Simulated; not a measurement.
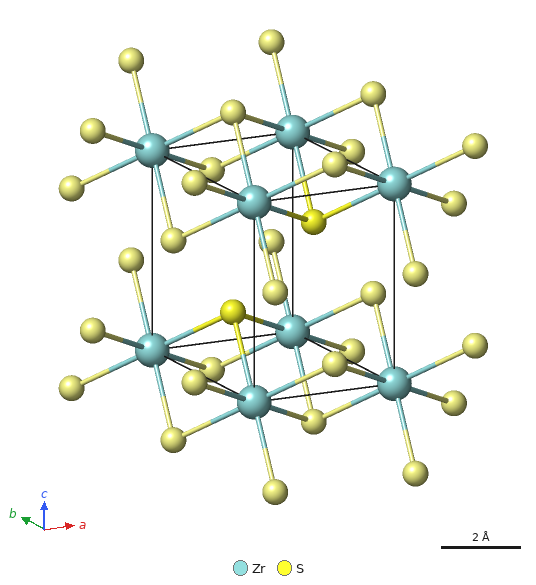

View from a general direction, drawn as a ball-and-stick model. The conventional unit cell is outlined; an atom on or near a face, edge or corner is repeated at each equivalent position. Bonded neighbours in the next cells are drawn too, in fainter colours.

ZrS$_{2}$, space group P-3m1 (No. 164), a = 3.67 Å, b = 3.67 Å, c = 5.86 Å, α = 90.00°, β = 90.00°, γ = 120.00°.

Setup: DFT, PBE, plane waves, PAW; a kinetic-energy cutoff of 420 eV, k-points on a 6×6×4 grid, no spin polarisation.

Question: What is the band gap, if any?

Answer: A semiconductor at this level, with a gap of 0.88 eV, indirect; the smallest direct gap is 1.49 eV.

Question: What is the electronic dielectric constant?

Answer: ε∞ averages 9.3.

The structure comes from a structure listed in the Materials Project. Earlier steps of the study may have refined or changed the cell and positions. It was the input of a calculation with the program.

Timing: the run behind this (3 atoms in its input) took 78 s of wall time on 2 threads of Intel Xeon Platinum 8259CL (Skylake/Cascade Lake), with a peak memory of 1.2 GiB. The host was shared, so the time is rough. The program was a development build.
